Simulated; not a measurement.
A series of calculations on Cu

## 1. Relaxation

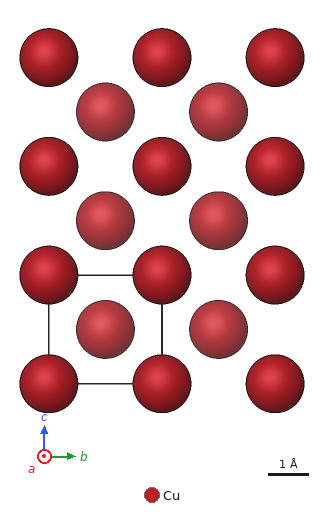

Solid Cu (set up in I4/mmm), before the relaxation. Style: spheres-only. Shown: the cell of the calculation, repeated 1 × 2 × 3 with one cell outlined, along the a axis.

Case: biaxial strain in the a-b plane of -1.0 %; c and atoms relaxed.

Theory: DFT r2SCAN, scalar-relativistic, plane waves, PAW.

Input
```yaml
crystal:
  lattice:
    - [2.8664283932, 0.0, 0.0]
    - [0.0, 2.8664283932, 0.0]
    - [0.0, 0.0, 2.7550598168]
  atoms:
    - { symbol: Cu, position: [0.0, 0.0, 0.0] }
    - { symbol: Cu, position: [0.5, 0.5, 0.5] }
basis:
  ecutwfc: 500
kpoints:
  mp_grid: { grid: [18, 18, 18] }
hamiltonian:
  xc: r2scan
scf:
  occupations: { method: gaussian, width: 0.1 }
output:
  forces: true
  stress: true
  eigenvalues: true
relax:
  adjacent_minimum: "off"
  f_tol: 0.008
  max_steps: 40
  cell: { stress_tol: 0.015, fix: [a, b, gamma] }
```

Command:
```bash
dft run input.yaml --threads 1 --pin off --max-ram 2560MiB --backend cpu --events-out ev --progress --plain --runs-dir out
```

What does the optimiser find from here?

Answer. After 4 accepted moves (6 points after the start) the energy has fallen by 2.1 meV per cell of the calculation. All forces vanish by symmetry, so only the cell relaxes. The pressure goes from 2.37 to 0.17 GPa. At 2 points the geometry stayed and the basis and grid were re-selected for the new cell (energy shift of 0.2 meV per cell of the calculation at most each time). No atom moves by more than 0.005 Å relative to the cell. Cell: a = b unchanged at 2.866 Å, c 2.755 → 2.791 Å (+1.3 %). Volume +1.3 %. Among the contacts that change: Cu1–Cu2 2.451 → 2.461 Å. The space group stays I4/mmm (No. 139). The run took 3.7 min on 1 thread of Intel(R) Xeon(R) Platinum 8488C (Sapphire Rapids) (shared host), peak memory 0.69 GiB.

Step by step:

```csv
step,"E − E(0), meV/atom","pressure, GPa","volume, Å³/atom",note
0,0.00,2.37,11.318,
1,-0.54,1.64,11.366,
2,-0.95,0.21,11.463,
3,-0.95,0.18,11.466,
4,-1.04,0.19,11.466,"same geometry, new basis"
5,-1.04,0.17,11.468,
6,-1.04,0.17,11.468,"same geometry, new basis"
```

After the run, drawn alike:

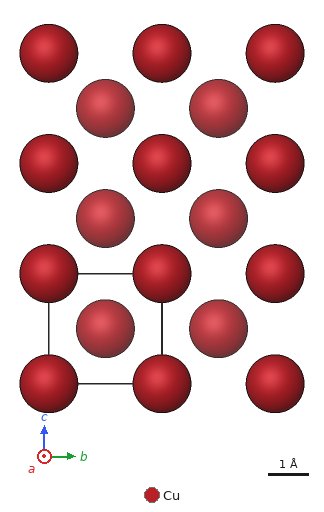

## 2. Relaxation

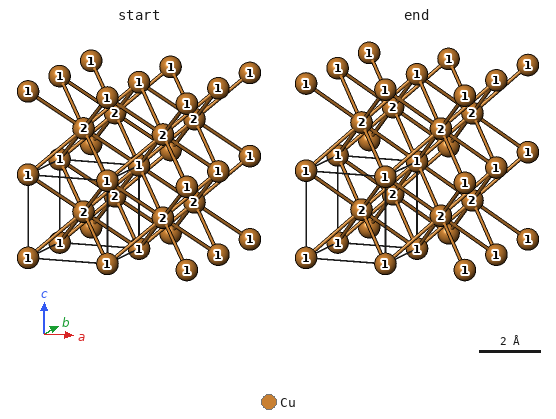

The structure of crystalline Cu (set up in I4/mmm) before (left) and after (right) a relaxation, at one scale.

A ball-and-stick model of the cell of the calculation, repeated 2 × 2 × 2 with one cell outlined, seen slightly off an axis.

Case: biaxial strain in the a-b plane of -3.0 %; c and atoms relaxed.

Level of theory: DFT r2SCAN, scalar-relativistic, plane waves, PAW. Settings: plane-wave cutoff 500 eV; k-point mesh 18 × 18 × 18; occupations gaussian; smearing width 0.1 eV; no spin polarisation; cell relaxed at fixed a, b, gamma; force threshold 0.008 eV/Å; at most 40 steps.

Q: What changed between the two?

A: After 5 accepted moves (7 points after the start) the energy has fallen by 24.0 meV per cell of the calculation. All forces vanish by symmetry, so only the cell relaxes. Pressure: 7.67 GPa at the start and −0.56 GPa at the end. At 2 points the geometry stayed and the basis and grid were re-selected for the new cell (energy shift of 0.8 meV per cell of the calculation at most each time). The atoms keep their places relative to the cell (all moves are under 0.005 Å). The volume changes by +4.8 %, with a = b unchanged at 2.809 Å, c 2.788 → 2.920 Å (+4.8 %). Some distances before and after: Cu1–Cu2 2.426 → 2.465 Å. The space group stays I4/mmm (No. 139).

## 3. A change

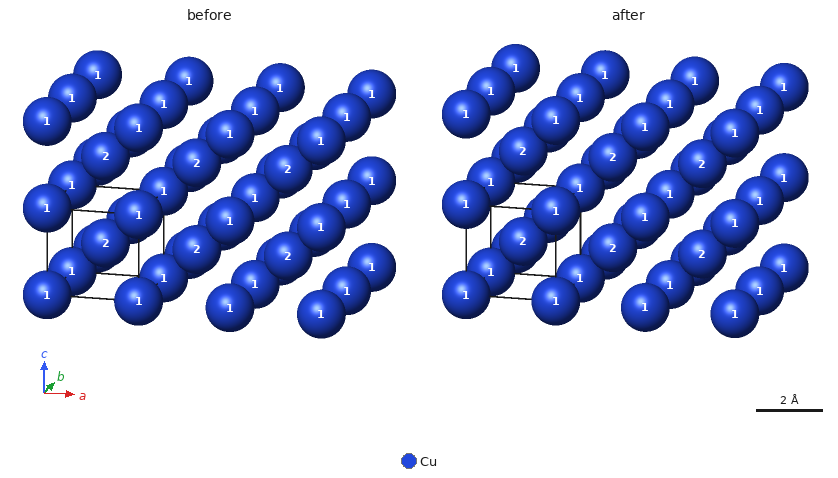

Left: crystalline Cu (set up in I4/mmm). Right: the same structure after one change, at the same scale. A spheres-only model of the cell of the calculation, repeated 3 × 2 × 2 with one cell outlined, seen slightly off an axis.

Computed with DFT r2SCAN, scalar-relativistic, plane waves, PAW. Settings: plane-wave cutoff 500 eV; k-point mesh 18 × 18 × 18; occupations gaussian; smearing width 0.1 eV; no spin polarisation.

> What was changed?

Biaxial strain in the a–b plane, −2.0 %, is applied. The c axis and the atoms are relaxed.

> What does the change do?

The energy changes by less than 1 meV per atom. Cell: a = b 2.895 → 2.837 Å (−2.0 %), c 2.739 → 2.853 Å (+4.2 %). Volume +0.1 %. No atom moves by more than 0.005 Å relative to the cell. Near-neighbour distances before and after: Cu–Cu 2.739 → 2.853 Å. The space group stays I4/mmm (No. 139).

## 4. Series

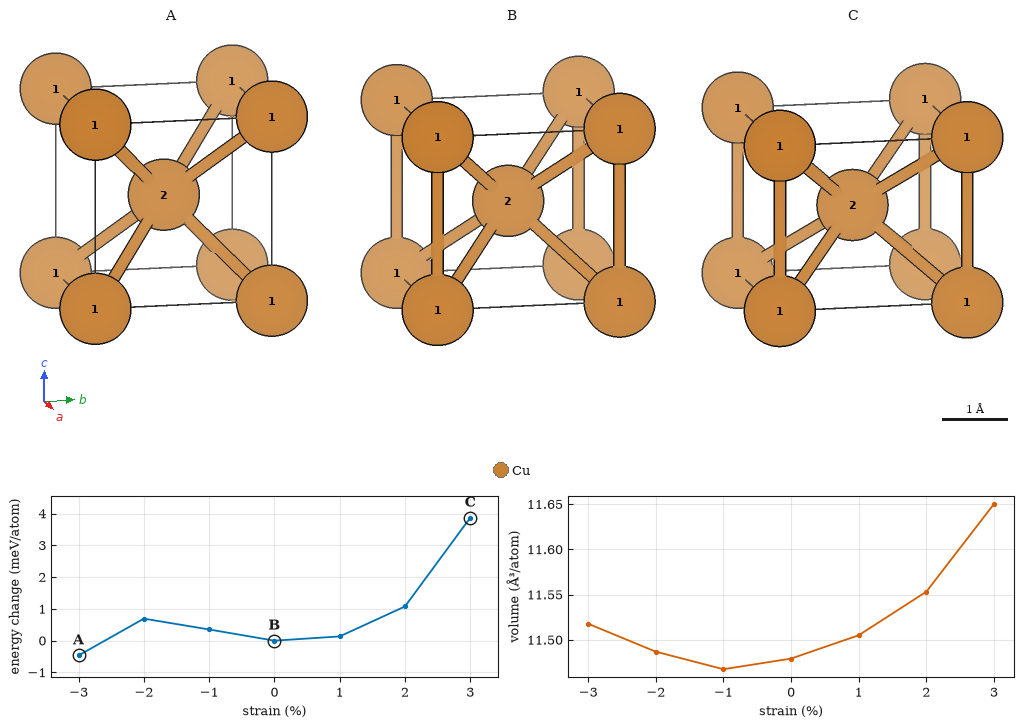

Members of a series of calculations on crystalline Cu (set up in I4/mmm), marked on the first curve. Style: ball-and-stick. Shown: the cell of the calculation, slightly off an axis.

All numbers below come from DFT r2SCAN, scalar-relativistic, plane waves, PAW. Settings: plane-wave cutoff 500 eV; k-point mesh 18 × 18 × 18; occupations gaussian; smearing width 0.1 eV; no spin polarisation.

Which kind of strain is it, and how does the structure respond?

Biaxial strain in the a–b plane, c and atoms relaxed. A (strain −3.0 %): energy change −0.5 meV/atom, volume 11.52 Å³ per atom. B (strain 0.0 %): energy change 0.0 meV/atom, volume 11.48 Å³ per atom. C (strain 3.0 %): energy change 3.9 meV/atom, volume 11.65 Å³ per atom. The rest compares A with C. The drawn cell changes as follows: a = b 2.809 → 2.982 Å (+6.2 %), c 2.920 → 2.620 Å (−10.3 %); the volume changes by +1.1 %. Near-neighbour distances before and after: Cu–Cu 2.920 → 2.620 Å, Cu–Cu 2.465 → 2.482 Å.
